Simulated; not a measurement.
The calculation's input:

```
crystal:
  lattice:
    - [0.0, 4.6076, 0.0]
    - [-2.7729250994, 0.0, 6.7570586502]
    - [8.5445, -2.3038, 0.0]
  atoms:
    - { symbol: Ba, position: [0.14204, 0.57734, 0.28408] }
    - { symbol: Ba, position: [0.85796, 0.42266, 0.71592] }
    - { symbol: Ba, position: [0.0, 0.0, 0.0] }
    - { symbol: Cd, position: [0.33048, 0.02867, 0.66096] }
    - { symbol: Cd, position: [0.66952, 0.97133, 0.33904] }
    - { symbol: As, position: [0.20742, 0.19176, 0.41484] }
    - { symbol: As, position: [0.79258, 0.80824, 0.58516] }
    - { symbol: As, position: [0.49436, 0.32537, 0.98872] }
    - { symbol: As, position: [0.50564, 0.67463, 0.01128] }
basis:
  ecutwfc: 420
  fft_grid_basis: typed
kpoints:
  mp_grid: { grid: [8, 6, 8] }
hamiltonian:
  xc: pbe
  pseudopotentials: { kind: paw }
scf:
  occupations: { method: gaussian, width: 0.05 }
  n_extra_bands: 9
output:
  forces: true
  stress: false
  eigenvalues: true
  bader: false
  write_density: false
  volumetric_format: npy
  band_densities:
    - { e_range: [-0.25, 0.25] }
    - { e_range: [-1.2, 0.0] }
    - { e_range: [0.0, 1.2] }
    - { e_range: [-4.61, -3.06] }
    - { e_range: [-3.06, -1.53] }
    - { e_range: [-8.74, -7.85] }
    - { e_range: [-9.46, -9.07] }
  dos:
    e_range: [-30, 8]
    de: 0.02
    method: { smearing: { sigma: 0.03, scheme: gaussian } }
    projected: { site_lists: { As: [As], Ba: [Ba], Cd: [Cd] } }
checkpoint:
  read: start.run
  write: ck
  compress: false
  write_wavefunctions: false
  write_every: 100000
```

Launched as:

```sh
dft run input.yaml --threads 2 --pin off --max-ram 4096MiB --backend cpu --events-out ev --progress --plain --runs-dir out
```

The picture shows the conventional cell (a = 17.09 Å, b = 4.61 Å, c = 7.30 Å, α = 90.00°, β = 112.31°, γ = 90.00°).

Space group C2/m. No gap opens at this level; semilocal functionals can close small gaps.

All numbers below come from an electronic-structure code, DFT PBE, scalar-relativistic, plane waves, PAW.

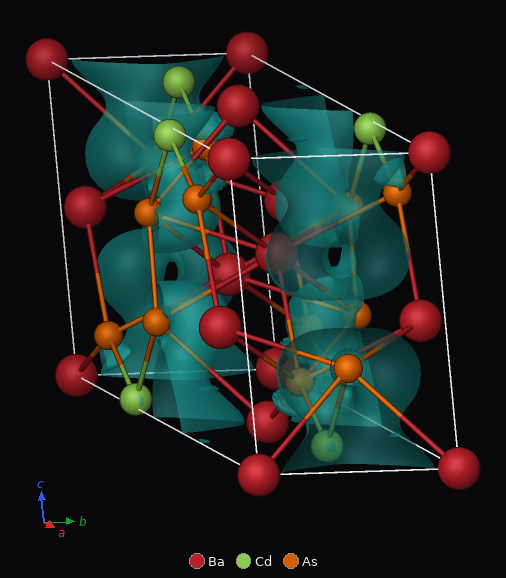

Ba₃Cd₂As₄. Density of the Kohn–Sham states from −0.25 to +0.25 eV about the Fermi level (the states at the Fermi level), scaled to one electron a cell: teal surface at 0.01 1/Å³, in the conventional cell seen slightly off an axis.

Core electrons are frozen (PAW), so the fields are smoothed inside the atomic spheres.

Which atoms and orbitals make up these states?

Löwdin projections on the PAW files' atomic orbitals give As 4p (85 %).
In space (atomic cells sized by Bader volumes) the density divides as As about 70 %, Ba about 25 % and Cd little. The two measures disagree here: the projection uses a minimal set of atomic orbitals, while the spatial cells share out diffuse density by volume.

Cost: of two timed runs behind this (inputs of 9 atoms), the shorter needed 2.3 min of wall time and the longer 3.3 min, on 2 threads of Arm Neoverse N1. The hosts were shared, so the times are rough. The program was a development build.
